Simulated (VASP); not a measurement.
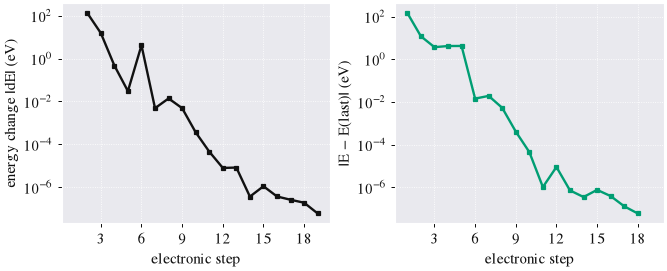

Figure. Electronic steps of a calculation: energy change |dE|, distance of the free energy from its last value. The run: LiCl (P6_3mc, 4 atoms in the cell), by DFT, r2SCAN, plane waves, PAW (VASP 6.6.1); cutoff 520 eV, 12×12×4 k-mesh, Gaussian smearing of 0.01 eV.

Converged, in 19 steps. The energy change falls unevenly and jumps up by a factor of two or more 3 times on the way down, most sharply at step 6 (by a factor of about 100). The jump at step 6 comes where the charge density, held fixed for the first 5 steps, starts to be updated. The energy change starts near 100 and ends near 6 × 10⁻⁸ eV.

Run time: the r2SCAN single point behind this (4 atoms in its input) took 4.7 min of wall time on one MPI rank of Intel Xeon Platinum 8488C. Launch command: `mpirun -np 1 vasp_std`. The host was shared with other jobs.
